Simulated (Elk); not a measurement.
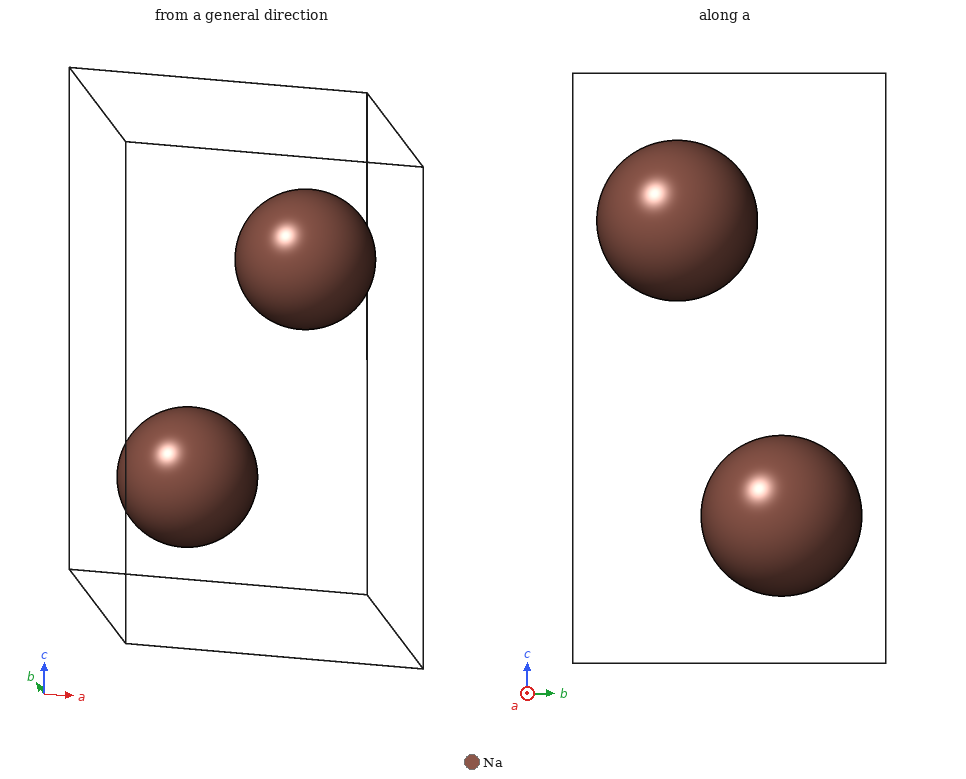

The image is a spheres-only drawing of a crystal, viewed from a general direction and along the a axis. Atoms at the boundary of the conventional unit cell (the box) are drawn once for each face, edge or corner they touch.

Cell constants: a = 3.780 Å, b = 3.780 Å, c = 6.174 Å, α = 90.00°, β = 90.00°, γ = 120.00°.

How many atoms make up the cell?

Answer. 2 (sodium), counting shared atoms by their share.

What is the Hermann-Mauguin symbol of the space group?

Answer. P6_3/mmc (No. 194), with Na on 2c.

What is the name of this structure type?

Answer. Hexagonal close-packed (Mg type).

The starting point was a measured structure from the Crystallography Open Database. The cell was then strained or its atoms displaced on purpose. An electronic-structure calculation with Elk was run on it.

Cost: the Elk run behind this (2 atoms in its input) needed 34 s on one thread of Intel Xeon Platinum 8488C (Sapphire Rapids). Launch command: `OMP_NUM_THREADS=1 elk`. The host was shared, so the time is rough.
